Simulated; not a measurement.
Take the following structure.

```
CELL_PARAMETERS angstrom
3.85674 0.00000 0.00000
-1.92837 3.34004 0.00000
0.00000 0.00000 20.72652
ATOMIC_POSITIONS crystal
N 0.66667 0.33333 0.83333
Cl 0.00000 0.00000 0.00000
Sr 0.33333 0.66667 0.89747
Sr 0.00000 0.00000 0.76920
N 0.33333 0.66667 0.16667
Cl 0.66667 0.33333 0.33333
Sr 0.00000 0.00000 0.23080
Sr 0.66667 0.33333 0.10253
N 0.00000 0.00000 0.50000
Cl 0.33333 0.66667 0.66667
Sr 0.66667 0.33333 0.56413
Sr 0.33333 0.66667 0.43587
```

What does this file describe?

Answer. The material is Sr2NCl. The symmetry is that of R-3m (No. 166), on a rhombohedral (trigonal R) lattice. It has 12 atoms to the cell (6 Sr, 3 N, 3 Cl). About every N there are six Sr in a distorted octahedral arrangement at 2.59 Å. The coordination shell of Cl holds six Sr in a distorted octahedral arrangement at 3.08 Å. Each Sr has three N and three Cl in a distorted octahedral arrangement (2.59 Å to N, 3.08 Å to Cl). The bonds build a three-dimensional framework.

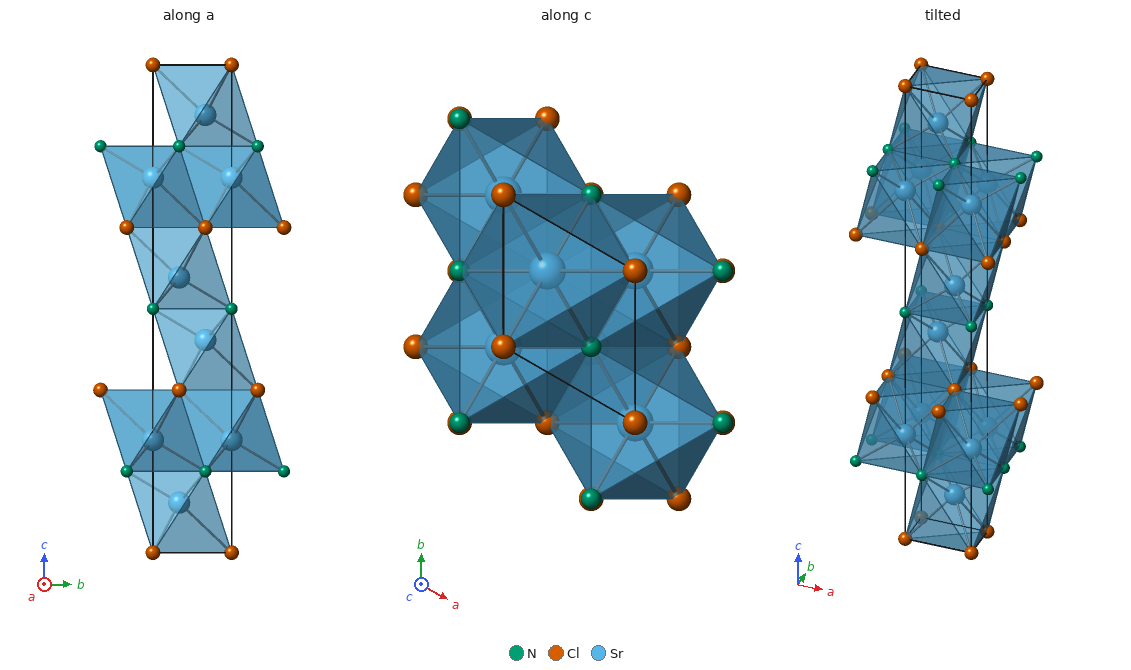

This polyhedral model is shown along the a axis, along the c axis and slightly off an axis. One conventional unit cell is framed, with atoms on its boundary repeated. Some atoms of the next cells are drawn as well. Colours: strontium blue, nitrogen teal, chlorine orange.

About the cell: it is a structure as deposited in the Crystallography Open Database, scaled to 97.6 % of the listed volume, and it is unrelaxed. An electronic-structure calculation with the program was run on it.

The run behind this (4 atoms in its input) took 29 s of wall time on one thread (processor not recorded). The program was a development build.
